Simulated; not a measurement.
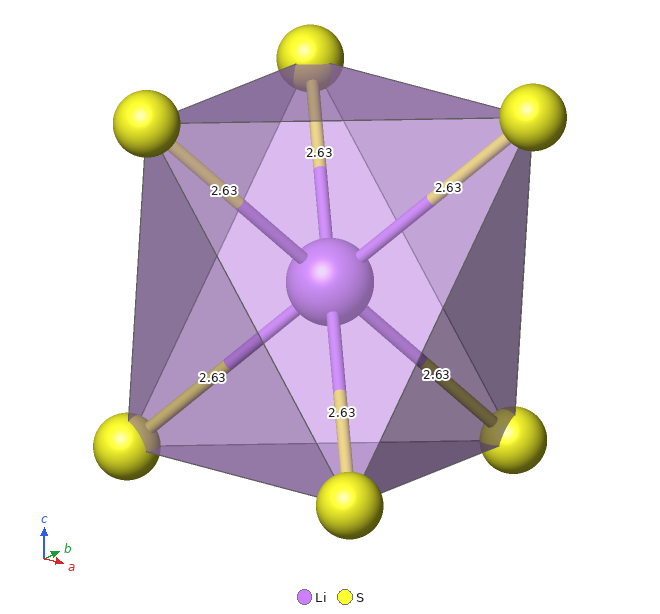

Coordination of Li in LiVS2 (P-3m1); bond lengths in Å. The shape measure S (0 to 100) is the computed least-squares distance from an ideal polyhedron; S = 0 means ideal. Source: the end point of a relaxation at fixed volume with DFT PBE, scalar-relativistic, plane waves, PAW.

Name the coordination polyhedron and say how regular it is.

LiS6: a slightly distorted octahedron (coordination number 6, S = 0.57; next best trigonal prism, S = 15.0).

Does the central atom sit at the centroid of its ligands?

Yes, to within 0.01 Å; the site symmetry is -3m.

Timing: the PBE fixed-volume relaxation behind this (4 atoms in its input) took 1.8 min of wall time on one thread of Arm Neoverse V2. The host was shared, so the time is rough. The program was a development build.
